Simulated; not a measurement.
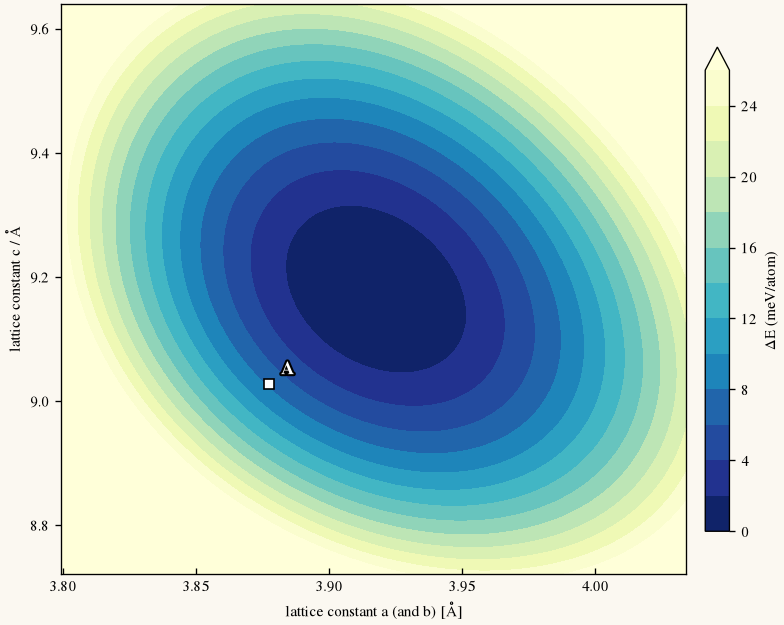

ZrGa3 (I4/mmm, No. 139; 4 atoms in the cell). The energy is mapped over the lattice constants a and c of the conventional cell. Coordinates scanned: (1) lattice constant a (and b); (2) lattice constant c. Nothing is relaxed (symmetry fixes all fractional coordinates). Grid: 7 × 7 points. Points are written as (first, second). Energies are in meV/atom, from the lowest grid point. Computed with an electronic-structure code, DFT PBE, scalar-relativistic, plane waves, PAW. Settings: cutoff 420 eV, k-mesh 14×14×14, gaussian smearing 0.15 eV, no spin polarisation.

In the figure: filled contours, one colour for all values above the top of the scale, the point A. Between grid points the surface is interpolated.

**Which way does the force act at A, and how strong is it?**

A, at (3.878 Å, 9.027 Å), is not a stationary point. The computed force is 200 meV/atom for each Å towards larger values of lattice constant a (and b) and 50 meV/atom for each Å towards larger values of lattice constant c.

The run behind this (4 atoms in its input) took 24 min of wall time on 2 threads of Arm Neoverse N1. Launch command: `dft run input.yaml --threads 2 --pin off --max-ram 4096MiB --backend cpu --events-out ev --progress --plain --runs-dir out`. The host was shared, and the program was a development build.
